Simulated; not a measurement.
# Energy of NiSi₂ along a shift of atoms along one path

System: NiSi₂ (3 atoms in the cell).
Method: DFT PBE, scalar-relativistic, plane waves, PAW, no spin polarisation.

The 8 runs differ only in the geometry, by a shift of atoms along one path in a fixed cell. The shift s is measured from run 5: Si1 moves along the Cartesian direction (1.00, 0.00, 0.00), and Si2 with it in fixed proportion. The structure derives from an entry of the Crystallography Open Database.

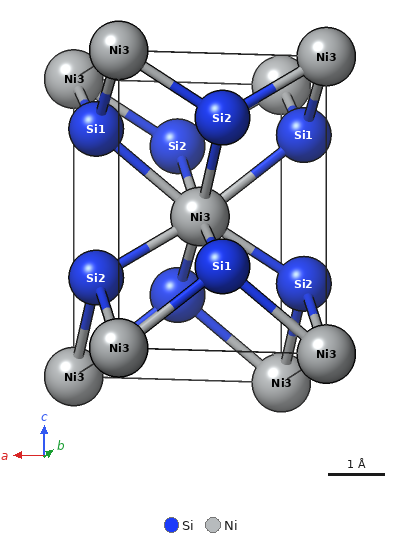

Figure 1. The structure of run 5 (ball-and-stick view of the cell 2 times as large as that of the calculation, set on its symmetry axes, seen at an oblique angle; atoms are numbered from 1 in the order of the input).

**Input of run 5**
```yaml
crystal:
  lattice:
    - [0.0, 2.7234129004, 2.7234129004]
    - [2.7234129004, 0.0, 2.7234129004]
    - [2.7234129004, 2.7234129004, 0.0]
  atoms:
    - { symbol: Si, position: [0.2155762811, 0.2844237189, 0.2844237189] }
    - { symbol: Si, position: [0.7155762811, 0.7844237189, 0.7844237189] }
    - { symbol: Ni, position: [0.0, 0.0, 0.0] }
basis:
  ecutwfc: 420
kpoints:
  mp_grid: { grid: [16, 16, 16] }
hamiltonian:
  xc: pbe
scf:
  occupations: { method: gaussian, width: 0.15 }
output:
  forces: true
  stress: true
  eigenvalues: true
```

Command:
```bash
dft run input.yaml --threads 1 --pin off --max-ram 2560MiB --backend cpu --events-out ev --progress --plain --runs-dir out
```

Run 7 differs from it as follows:
```diff
-    - { symbol: Si, position: [0.2155762811, 0.2844237189, 0.2844237189] }
-    - { symbol: Si, position: [0.7155762811, 0.7844237189, 0.7844237189] }
+    - { symbol: Si, position: [0.1811525623, 0.3188474377, 0.3188474377] }
+    - { symbol: Si, position: [0.6811525623, 0.8188474377, 0.8188474377] }
```

**Results, with one run withheld**

| run | shift s of Si1 (Å) | free energy per atom, from the lowest run given (meV) | pressure (GPa) | force along the path (eV/Å) |
| --- | --- | --- | --- | --- |
| 1 | −0.6875 | 373.32 | 14.62 | 4.379 |
| 2 | −0.4375 | 90.53 | 3.82 | 2.313 |
| 3 | −0.1250 | 0.00 | 0.15 | −0.579 |
| 4 | −0.0625 | 18.11 | 0.90 | −1.159 |
| 5 | 0.0000 | 48.30 | 2.13 | −1.739 |
| 6 | 0.1250 | 144.61 | 5.94 | −2.875 |
| 7 | 0.1875 | ? | ? | ? |
| 8 | 0.2500 | 286.73 | 11.37 | −3.924 |

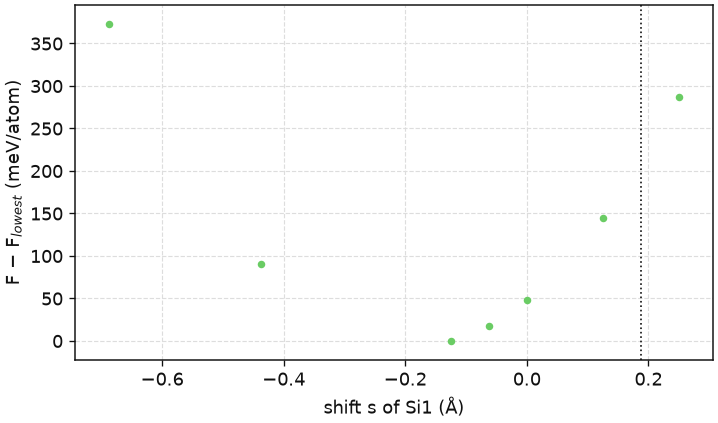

Figure 2. Free energy per atom of the runs given; the dotted line marks run 7.

What should run 7 give?

A cubic polynomial in the coordinate, fitted to the 7 runs given, misses them by at most 1.03 meV per atom. With x = s + 0.1339, it reads F = −0.8773 + 161.55 x + 1525.5 x² + 22.102 x³ (meV per atom). At run 7 it gives 209.36 meV per atom, and the run itself gives 210.20. The slope of the fit gives a force −dF/ds of −3.447 eV/Å along the path (summed over the atoms that move), and the printed forces give −3.416 eV/Å. The fit has its minimum at s = −0.1869 Å.

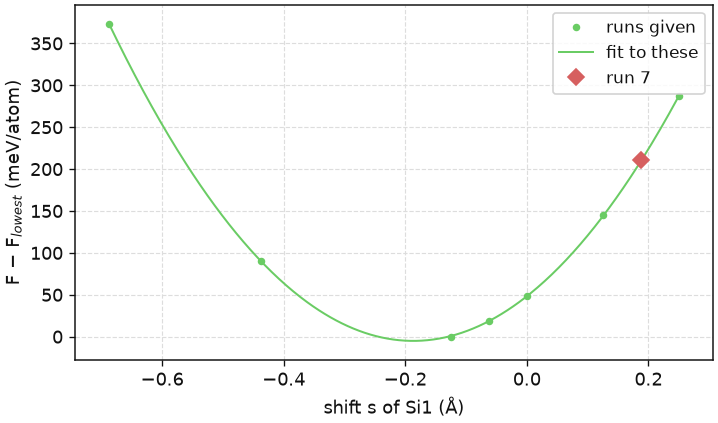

Figure 3. The fit and the withheld run.

**Output, shortened to warnings, some set-up lines, iterations and results (run 7)**
```
Basis set: ecut = 420 eV, 749 PW (Γ), exchange–correlation on 54×54×54 points (8 copies of the dense FFT grid, shifted against one another)
Symmetry: 8 space group operations
k-points: 349 of 4096 (time reversal used)
Initial density: superposition of atomic densities (neutral atoms: chi_scale 0, normalization atom), corrected by the library's trained network
[...]
SCF iter   1: F=—  HF=-7111.760698 eV  |F-HF|=—  |Δ(HF+E_count)|=         —  Δρ=7.75e-3  dr2=1.45e-2  ethr=1.77e-3  ⟨swp⟩=5.0  Hψ=30426  notcnv=0
SCF iter   2: F=—  HF=-7111.759615 eV  |F-HF|=—  |Δ(HF+E_count)|=   1.08e-3  Δρ=2.99e-3  dr2=2.55e-3  ethr=5.57e-5  ⟨swp⟩=1.0  Hψ=8747  notcnv=0
SCF iter   3: F=—  HF=-7111.759428 eV  |F-HF|=—  |Δ(HF+E_count)|=   1.86e-4  Δρ=7.51e-4  dr2=2.85e-4  ethr=9.80e-6  ⟨swp⟩=1.0  Hψ=5932  notcnv=0
SCF iter   4: F=—  HF=-7111.759461 eV  |F-HF|=—  |Δ(HF+E_count)|=   3.22e-5  Δρ=4.19e-4  dr2=8.55e-5  ethr=1.10e-6  ⟨swp⟩=2.2  Hψ=9642  notcnv=0
SCF iter   5: F=—  HF=-7111.759486 eV  |F-HF|=—  |Δ(HF+E_count)|=   2.50e-5  Δρ=1.32e-4  dr2=6.54e-6  ethr=3.29e-7  ⟨swp⟩=2.4  Hψ=8081  notcnv=0
SCF iter   6: F=—  HF=-7111.759488 eV  |F-HF|=—  |Δ(HF+E_count)|=   2.40e-6  Δρ=4.02e-5  dr2=6.01e-7  ethr=2.52e-8  ⟨swp⟩=2.3  Hψ=7934  notcnv=0
SCF iter   7: F=-7111.759488 eV  HF=-7111.759488 eV  |F-HF|=1.60e-8  |Δ(HF+E_count)|=   4.20e-7  Δρ=1.16e-5  dr2=4.35e-8  ethr=3.85e-10  ⟨swp⟩=6.1  Hψ=29552  notcnv=0
SCF 1 converged in 7 iterations: F = -7111.759488 eV  dr2 = 4.35e-8
SCF converged after 7 iterations
Free energy (F): -7111.759488 eV
Harris-Foulkes:  -7111.759488 eV  (|F-HF|=1.60e-8)
Internal energy: -7111.749096 eV  (E = F + TS)
E sigma→0 (E₀):  -7111.754292 eV
Entropy (-TS):   -0.010392 eV (-3.464 meV/atom)
Fermi energy:    12.772493 eV
--- Per-component energies (eV) ---
  E_band       = -354.181549
  E_kinetic    = 371.347410
  E_local      = -4963.306218  (includes V_loc(G=0)·N_el)
  E_nonlocal   = 681.320054
  E_hartree    = 2145.056755
  E_xc         = -199.392791
  E_vxc        = -208.577778  (∫ρ·V_xc dr)
  E_paw        = -2652.152434  (= ΣΔE_a)
  E_vpaw       = -525.064534  (= ΣTr[D̂ρ^β])
  E_aug_tail   = 0.000546  (compensation charges beyond the density's cutoff)
  E_ewald      = -2494.622418
  E_smearing   = -0.010392  (= −TS)
  E_closure    = 0.000000  (closes the sum)
  Σ components = -7111.759488   (vs F -7111.759488, Δ=0.00e0)
--- Forces (eV/Å), atoms counted from 1 ---
  atom   1  Si    -1.70815546    -0.00000000    -0.00000000
  atom   2  Si    -1.70815546    -0.00000000     0.00000000
  atom   3  Ni     3.41636964     0.00000000     0.00000000
  max |Σ_I F_I| component: 5.87e-5 eV/Å
--- Stress (GPa, compression-positive) ---
        3.058890       0.000000      -0.000000
        0.000000      11.171542       0.000000
        0.000000       0.000000      11.171542
  P = ⅓ Tr σ = 8.4673 GPa (84.673 kbar)
```

Notes: The run has no spin polarisation, so a magnetic state may lie lower.

Time and hardware: 8 timed runs behind this (PBE single point; inputs of 3 atoms) needed 13 to 14 s of wall time each (median 14 s), on one thread of Intel Xeon Platinum 8488C (Sapphire Rapids). The hosts were shared, and the program was a development build.
